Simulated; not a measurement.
```
CELL_PARAMETERS angstrom
2.53568 0.00000 0.00000
-1.26784 2.19597 0.00000
0.00000 0.00000 4.11809
ATOMIC_POSITIONS crystal
Co 0.33333 0.66667 0.25000
Co 0.66667 0.33333 0.75000
```

Space group P6₃/mmc; computed pressure about −10 GPa in this cell; spin-polarised.

Computed with DFT, PBE, PAW with the program's default frozen-core files, scalar-relativistic.

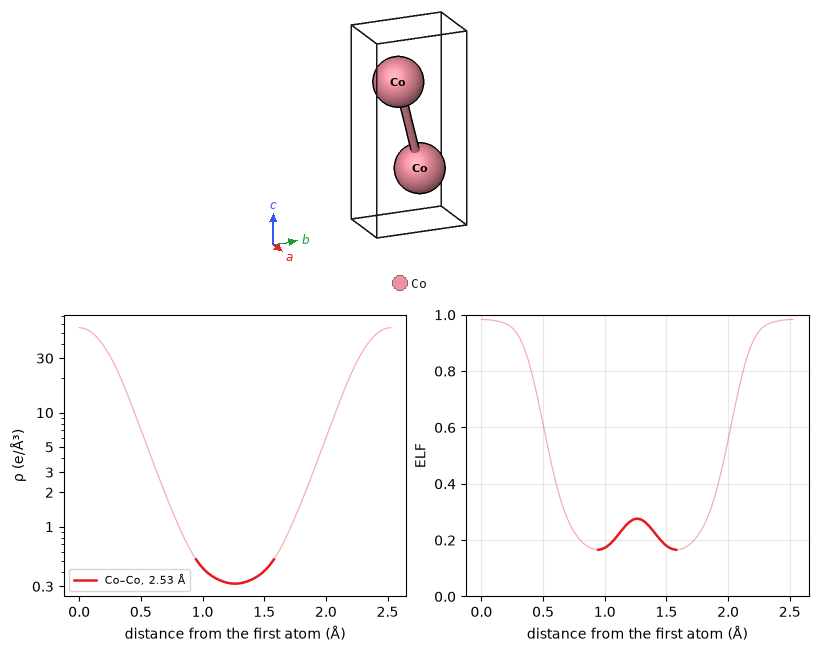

Co. Valence pseudo-density and ELF along straight lines between neighbouring atoms. Thin, pale parts lie inside the atomic spheres. The structure is drawn too.

Core electrons are frozen (PAW), and the valence fields are smoothed inside the atomic spheres.

### What can be read from the curves?

Co–Co (2.53 Å): ρ is about 0.32 e/Å³ halfway; the ELF is about 0.30 at the midpoint (no localised pair shows between them).

The run behind this (2 atoms in its input) took 25 s of wall time on one thread of Arm Neoverse V1, with a peak memory of 0.49 GiB. The host was shared, so the time is rough. The program was a development build.
